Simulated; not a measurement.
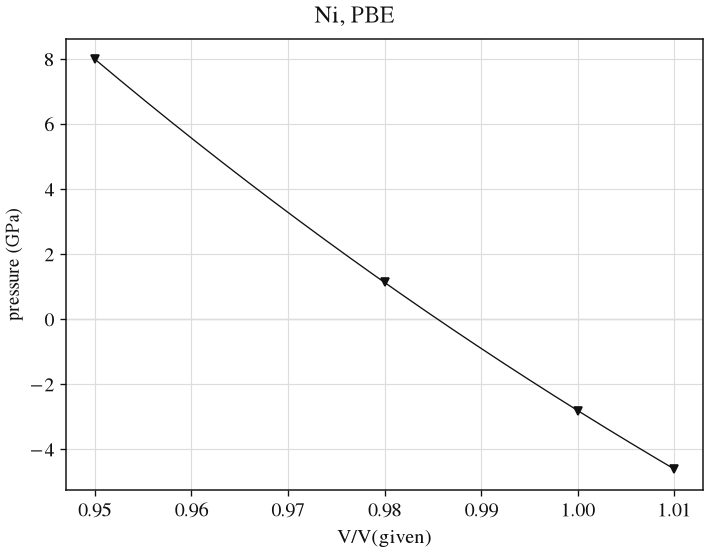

Plotted: pressure against V/V(given) for Ni, space group Fm-3m (No. 225).

Starting cell:
```cif
data_structure
_symmetry_space_group_name_H-M 'P 1'
_symmetry_Int_Tables_number 1
_cell_length_a 2.5003
_cell_length_b 2.5003
_cell_length_c 2.5003
_cell_angle_alpha 60.000
_cell_angle_beta 60.000
_cell_angle_gamma 60.000
_cell_volume 11.05
loop_
_atom_site_label
_atom_site_type_symbol
_atom_site_fract_x
_atom_site_fract_y
_atom_site_fract_z
_atom_site_occupancy
Ni1 Ni 0.00000 0.00000 0.00000 1
```

Method: periodic Kohn-Sham DFT of a crystal at fixed atoms, scaled to the stated factor times the given cell; pressure positive in compression. Level: PBE, collinear spin. The state reached is ferromagnetic.

```tsv
setting	value
method	all-electron PAW
relativity	scalar
k mesh	20×20×20
occupations	Fermi–Dirac
smearing width	0.05 eV
nucleus	Gaussian
```

V(given) is 11.05 Å³/atom.

From this curve and the settings, what does the calculation give for the cell moment at the same points?

The cell moment rises from 0.632 μB at V/V(given) 0.95 to 0.642 μB at 1.01.

| V/V(given) | cell moment (μB) |
| --- | --- |
| 0.95 | 0.632 |
| 0.98 | 0.637 |
| 1.00 | 0.640 |
| 1.01 | 0.642 |

Limits of the calculation: the moment on Ni can depend on the start.

Run times: 4 timed runs behind this took 25 to 62 s of wall time each, on one thread of Arm Neoverse N1 or Arm Neoverse V2. Launch command: `dft run input.yaml --threads 1 --pin off --max-ram 3072MiB --backend cpu --events-out ev --progress --plain --runs-dir out`. The hosts were shared with other jobs. The program was a development build.
